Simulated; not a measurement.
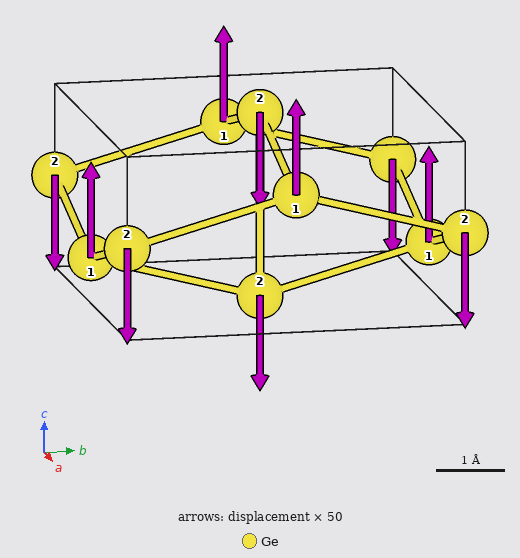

A symmetric starting cell of Ge. The purple arrows show how the atoms are displaced (without the part that the change of the cell carries along), magnified 50 times. Besides, the cell is strained by −1.7 % along c, −2.8 % along [1 1 0], −3.7 % along [1 −1 0] (volume −8.0 %). A ball-and-stick model of the conventional cell (2 times the calculation's cell), seen slightly off an axis. Lengths and directions refer to the drawn axes.

Theory: DFT PBEsol, scalar-relativistic, plane waves, PAW. (plane-wave cutoff 420 eV; k-point mesh 16 × 16 × 16; occupations gaussian; smearing width 0.1 eV; no spin polarisation)

How are the atoms displaced, and what does the calculation give?

Atoms are displaced by 0.03 Å relative to the cell: Ge1 0.03 Å along +c. No relaxation follows. The starting cell wasn't computed here and needn't be at equilibrium, so the pressure needn't be due to the change alone. Among the bonded contacts that change: Ge–Ge 2.668 → 2.570 to 2.600 Å, Ge–Ge 2.795 → 2.747 Å. The space group (tolerance 0.01 Å) goes from I4_1/amd (No. 141) to C2/c (No. 15). The pressure is 7.0 GPa (not all of it need come from the change, since the unchanged cell can be under pressure at this level too). The principal stresses (compression positive) are 8.4 GPa along [3 −1 0], 6.3 GPa along [1 3 0], 6.2 GPa along c. The largest forces, 0.049 eV/Å, act on Ge1 and Ge2.

Run time: the PBEsol single point behind this (2 atoms in its input) took 68 s on one thread (processor not recorded). Launch command: `dft run input.yaml --threads 1 --pin off --max-ram 1331MiB --backend cpu --events-out ev --progress --plain --runs-dir out`. The program was a development build.
